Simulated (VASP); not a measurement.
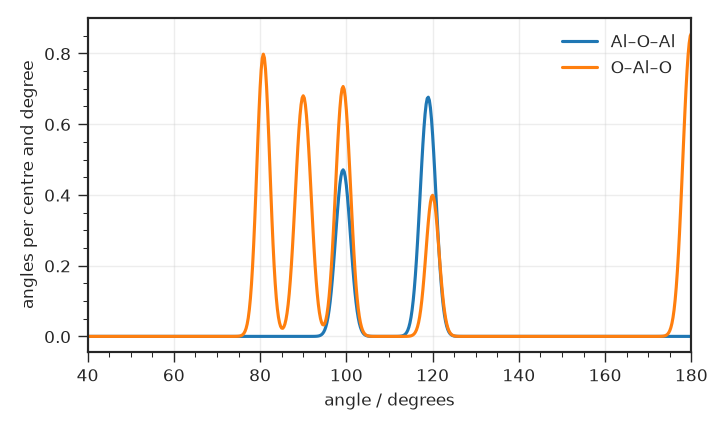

Bond-angle distributions computed from the structure of Al2O3; each angle is a Gaussian of σ = 1.5°. Bonds counted: Al–O up to 2.28 Å. Basis of the simulation: the end point of a relaxation with VASP Kohn-Sham DFT of a periodic cell, LDA, VASP PAW LDA potentials, recommended in VASP 6.6.1.

> Give the groups of angles for each curve.

Al–O–Al: 98–100° (2 per centre); 118–120° (3 per centre)
O–Al–O: 81° (3 per centre); 89–91° (3 per centre); 98–100° (3 per centre); 120° (1.5 per centre); 179–180° (2 per centre)

The structure has space group R3m (No. 160); other forms of this composition would give other results.

The LDA cell relaxation behind this (5 atoms in its input) took 3.5 min (wall time) on 2 MPI ranks of Intel Xeon Platinum 8175M (Skylake/Cascade Lake). The host was shared with other jobs, which can slow a run.
